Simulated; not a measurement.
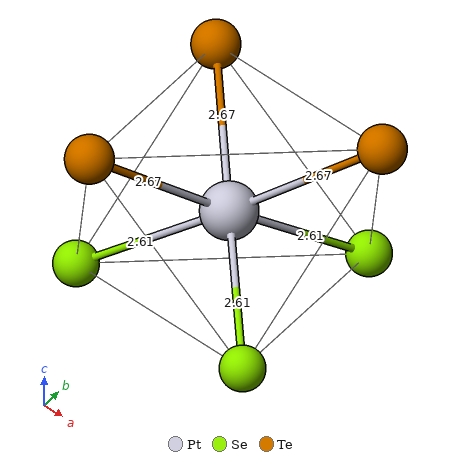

The PtSe3Te3 unit about Pt in TePtSe. Source: the geometry relaxed with the program, DFT PBE, scalar-relativistic, plane waves, PAW.

TePtSe, space group P3m1 (No. 156), a = 3.952 Å, b = 3.952 Å, c = 5.231 Å, α = 90.00°, β = 90.00°, γ = 120.00°

```csv
site,Wyckoff,x,y,z
Te,1a,0.0000,0.0000,0.2575
Pt,1b,0.3333,0.6667,0.9916
Se,1c,0.6667,0.3333,0.7509
```

Compute the usual distortion measures of this polyhedron.

It is closest to the octahedron.

```tsv
measure	value
mean bond length	2.639 Å
bond-length distortion index (Baur)	0.012
effective coordination number (Hoppe)	5.97
shape measure against the octahedron	0.80
shape measure against the trigonal prism	16.55
centre off the ligands' centroid by	0.07 Å
polyhedral volume	23.89 Å³
quadratic elongation	1.017
bond-angle variance	55.0 deg²
```

Timing: the PBE cell relaxation behind this (3 atoms in its input) took 2.8 min on one thread (processor not recorded). The program was a development build.
